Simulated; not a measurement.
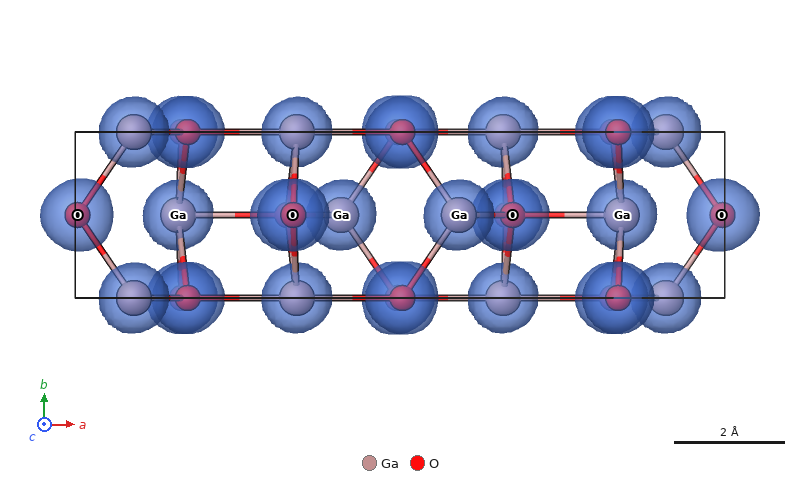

*Ga₂O₃. Isosurface of the valence charge density (pseudo) at 1.5 e/Å³ (blue), seen along the c axis. Sticks mark near contacts.*

Space group C2/m; started from the measured structure prototype, which need not be the ambient phase.

Method: DFT, PBE0, plane waves, PAW.

In a PAW calculation such maps are meaningful between the atoms, not at the nuclei.

Input

```
crystal:
  lattice:
    - [6.1273162895, -1.5195702935, 0.0024226343]
    - [6.1273162895, 1.5195702935, 0.0024226343]
    - [-1.3883630842, 0.0, 5.6399861679]
  atoms:
    - { symbol: Ga, position: [0.0905077032, 0.0905077032, 0.7947690566] }
    - { symbol: Ga, position: [0.9094922968, 0.9094922968, 0.2052309434] }
    - { symbol: Ga, position: [0.6587425303, 0.6587425303, 0.3144411415] }
    - { symbol: Ga, position: [0.3412574697, 0.3412574697, 0.6855588585] }
    - { symbol: O, position: [0.1642078125, 0.1642078125, 0.1091294874] }
    - { symbol: O, position: [0.8357921875, 0.8357921875, 0.8908705126] }
    - { symbol: O, position: [0.1733453342, 0.1733453342, 0.5635363167] }
    - { symbol: O, position: [0.8266546658, 0.8266546658, 0.4364636833] }
    - { symbol: O, position: [0.4962966931, 0.4962966931, 0.2562516322] }
    - { symbol: O, position: [0.5037033069, 0.5037033069, 0.7437483678] }
kpoints:
  mp_grid: { grid: [6, 6, 4] }
  band_path:
    path:
      - [0.0, 0.0, 0.0]
      - [-0.2663044742, 0.2663044742, 0.0]
      - [-0.7336955258, -0.2663044742, 0.0]
      - [-0.5, -0.5, 0.0]
      - [-0.5, -0.5, 0.5]
      - [-0.7419048164, -0.2580951836, 0.5]
      - [-0.2580951836, 0.2580951836, 0.5]
      - [0.0, 0.0, 0.5]
      - [-0.5, 0.0, 0.5]
      - [-0.5483809633, -0.4516190367, 0.5]
    npoints: 1
hamiltonian:
  xc: pbe0
scf:
  occupations: { method: fixed }
  n_extra_bands: 6
output:
  forces: true
  stress: true
  eigenvalues: true
  write_density: true
  write_potential: true
  elf: true
  volumetric_format: npy
```

Run with:

```sh
dft run input.yaml --threads 8 --pin off --max-ram 20275MiB --backend cpu --events-out ev --progress --plain --runs-dir out
```

Below, planes, directions and counts refer to the conventional cell (a = 12.25 Å, b = 3.04 Å, c = 5.81 Å, α = 90.00°, β = 103.81°, γ = 90.00°).

How is the density connected at this value?

At this value the density breaks into separate islands; it holds about 65 % of the electrons treated as valence (semicore included). It bridges none of the near contacts. It is pinched off along the shortest Ga–O (1.83 Å), Ga–O (1.94 Å), Ga–O (2.01 Å) and Ga–O (2.08 Å) contacts. On the grid the lowest density along these lines, outside the cores, is 0.83 e/Å³ (Ga–O, 1.83 Å), 0.64 e/Å³ (Ga–O, 1.94 Å), 0.55 e/Å³ (Ga–O, 2.01 Å) and 0.47 e/Å³ (Ga–O, 2.08 Å).

Metal or insulator at this level of theory?

It is gapped, with a Kohn–Sham gap of 4.9 eV at the computed k-points (the band edges may lie off the mesh, which would make the gap smaller).

The PBE0 single point behind this (10 atoms in its input) took 2.3 min (wall time) on 8 threads of Arm Neoverse V2, with a peak memory of 5.3 GiB. The host was shared with other jobs. The program was a development build.
